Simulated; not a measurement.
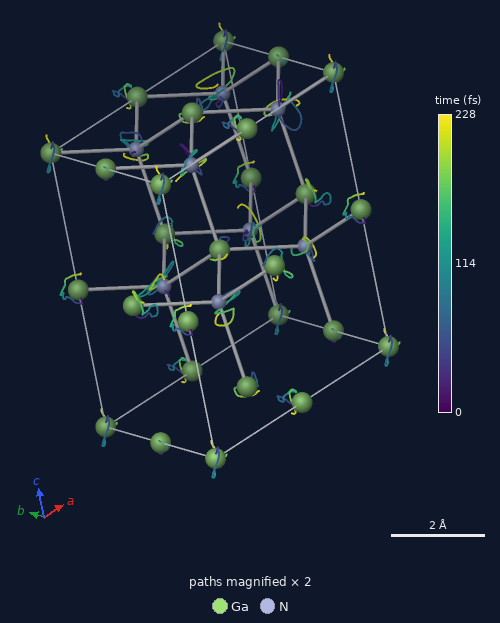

First-principles dynamics of a 16-atom cell of GaN (set up in F-43m), 228 fs long. Lines trace each atom's path, coloured by time; spheres stand at the starting positions. The excursions are magnified 2 times. Seen slightly off an axis in the reduced simulation cell.

These are results of an electronic-structure code, DFT PBEsol, scalar-relativistic, plane waves, PAW, not measurements. Run with plane-wave cutoff 420 eV; k-point mesh 2 × 2 × 2; Fermi-Dirac smearing 0.103 eV; volume 1.04 times that of the reference cell; Langevin thermostat (NVT); set temperature 1200 K; time step 2 fs; friction 0.02 per fs.

Input file:
```yaml
crystal:
  lattice:
    - [-4.566310664, 0.0, 4.566310664]
    - [-4.566310664, -4.566310664, 0.0]
    - [0.0, -4.566310664, 4.566310664]
  atoms:
    - { symbol: Ga, position: [0.0, 0.5, 0.0] }
    - { symbol: Ga, position: [0.0, 0.0, 0.0] }
    - { symbol: Ga, position: [0.0, 0.5, 0.5] }
    - { symbol: Ga, position: [0.0, 0.0, 0.5] }
    - { symbol: Ga, position: [0.5, 0.5, 0.0] }
    - { symbol: Ga, position: [0.5, 0.0, 0.0] }
    - { symbol: Ga, position: [0.5, 0.5, 0.5] }
    - { symbol: Ga, position: [0.5, 0.0, 0.5] }
    - { symbol: "N", position: [0.375, 0.375, 0.375] }
    - { symbol: "N", position: [0.375, 0.875, 0.375] }
    - { symbol: "N", position: [0.375, 0.375, 0.875] }
    - { symbol: "N", position: [0.375, 0.875, 0.875] }
    - { symbol: "N", position: [0.875, 0.375, 0.375] }
    - { symbol: "N", position: [0.875, 0.875, 0.375] }
    - { symbol: "N", position: [0.875, 0.375, 0.875] }
    - { symbol: "N", position: [0.875, 0.875, 0.875] }
basis:
  ecutwfc: 420
kpoints:
  mp_grid: { grid: [2, 2, 2], shift: [0.5, 0.5, 0.5] }
hamiltonian:
  xc: pbesol
scf:
  occupations: { method: fermi_dirac, width: 0.1034 }
  lower_state_search: "off"
  convergence: { dr2_threshold: 1.0e-07 }
output:
  forces: true
  stress: true
md:
  timestep: 2.0
  n_steps: 114
  ensemble: nvt_langevin
  temperature: 1200.0
  initial_velocities: maxwell_boltzmann
  seed: 74967
  friction: 0.02
```

Run as
```bash
dft run input.yaml --threads 4 --pin off --max-ram 5120MiB --backend cpu --events-out ev --progress --plain --runs-dir out
```

Q: Describe the motion.

A: In the second half of the run the atoms are, in the root-mean-square, this far from where they began (common drift taken out): N 0.18 Å, Ga 0.16 Å. That is small against the typical shortest distance between atoms in the first frame, about 2.0 Å: the atoms vibrate about their sites and the arrangement holds.

The run took roughly 6 core-minutes on a shared host.
